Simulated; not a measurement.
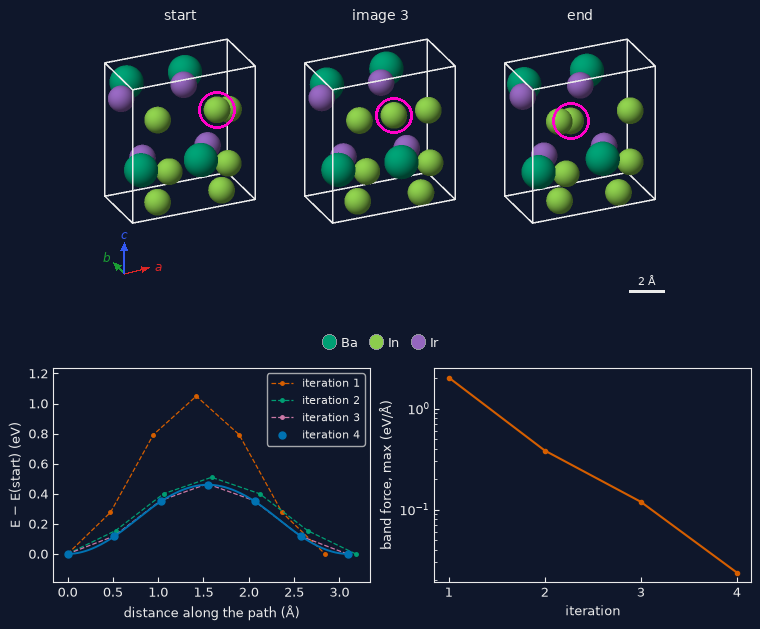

A nudged-elastic-band calculation for a defect cell of composition Ba4In7Ir4 with an In vacancy (15 atoms in the cell). Images are numbered from 0 (start) to 6 (end). The plot follows the band through its iterations. Style: spheres-only. Shown: the simulation cell (origin moved), slightly off an axis. The moving atom is ringed, with any periodic copies.

These are results of DFT, PAW plane waves, PBE, not measurements. Set-up: plane-wave cutoff 420 eV; k-point mesh 2 × 3 × 2; cold smearing 0.15 eV; 5 movable images; climbing image; force threshold 0.05 eV/Å; iteration limit 40.

Q: Did the band converge, and can the barrier be trusted?

A: The run is converged, with reservations. The band converged in 4 iterations. The largest component of the band force went from 2 to 0.024 eV/Å. The climbing image converged on the top of the path. Its curvatures weren't checked. The first iteration put the highest image at 1.05 eV. The two ends have the same energy, and the highest point, image 3, lies 0.46 eV above the start.

Limits of the set-up: the k-point mesh may be coarse for a cell with partly filled bands; the periodic images lie only 6.1 Å apart, so the values are limited by the cell's size.

The run behind this (15 atoms in its input) took 8.2 min of wall time on 4 threads of Arm Neoverse V1, with a peak memory of 2.8 GiB. Command: `dft run input.yaml --threads 4 --pin off --max-ram 8192MiB --backend cpu --events-out ev --progress --plain --runs-dir out`. The host was shared, so the time is rough. The program was a development build.
